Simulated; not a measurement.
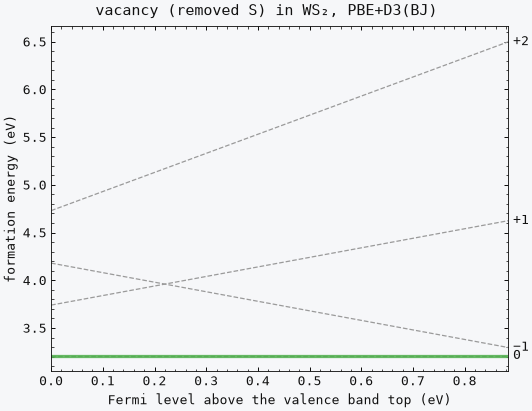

The figure shows the formation energy of each charge state against the Fermi level for vacancy (removed S) in WS₂. The thick line follows the lowest charge state; the axis spans the host's computed gap.

Cell as given: a = 3.154 Å, b = 3.154 Å, c = 12.145 Å, α = 90.00°, β = 90.00°, γ = 120.00°; 6 atoms.

Method: charge states of a point defect in a periodic supercell, each relaxed, energies over the elements' standard states with the Fermi level at the host's valence band top, point-charge and potential alignment terms added, no band filling term, levels over that top; plane waves with PAW datasets; energies extrapolated to zero smearing. Level: PBE with D3(BJ), allowed.

host atoms in supercell 42; wave cutoff 420 eV; k mesh 2×2×2; occupations Gaussian; smearing width 0.01 eV; k shift (0, 0, 0) (mesh steps); start displacement 0 Å; defect kind vacancy; removed element S; added element none; defect place (0.3333, 0.6667, 0.1203) (fraction of the host cell vector); host gap 0.884 eV; static dielectric xx yy zz (14.17, 14.17, 6.65).

At which Fermi levels does the stable charge change?

Of the charges run, 0 is the lowest at every Fermi level in the gap, so no transition level between them lies inside it.

Which charge is stable in p-type, intrinsic and n-type conditions?

Of the charges run, the lowest is 0 at the valence band top, 0 at mid-gap and 0 at the conduction band bottom, 0.88 eV higher.

Note: a crossing between the sampled k points may be missed; bands overlap; charged cell in a neutralising background; coarse k mesh; narrow smearing for a metal; potential alignment in doubt; small supercell; starting moments lost; symmetry that the supercell leaves at the site kept.

The computed values:

```json
{"charge": "+2", "formation energy with the Fermi level at the valence band top (eV)": "4.73"}
{"charge": "+1", "formation energy with the Fermi level at the valence band top (eV)": "3.74"}
{"charge": "0", "formation energy with the Fermi level at the valence band top (eV)": "3.21"}
{"charge": "-1", "formation energy with the Fermi level at the valence band top (eV)": "4.18"}
```

Wall time of the runs: PBE+D3(BJ) single point (42 atoms), 20 s; PBE+D3(BJ) relaxation (4 runs, 41 atoms), 89 s to 3.6 min each. They ran on 4 threads of Arm Neoverse V1. Launch command: `dft run input.yaml --threads 4 --pin off --max-ram 6144MiB --backend cpu --events-out ev --progress --plain --runs-dir out`. This isn't a like-for-like benchmark. The machines were shared, and the program was a development build.
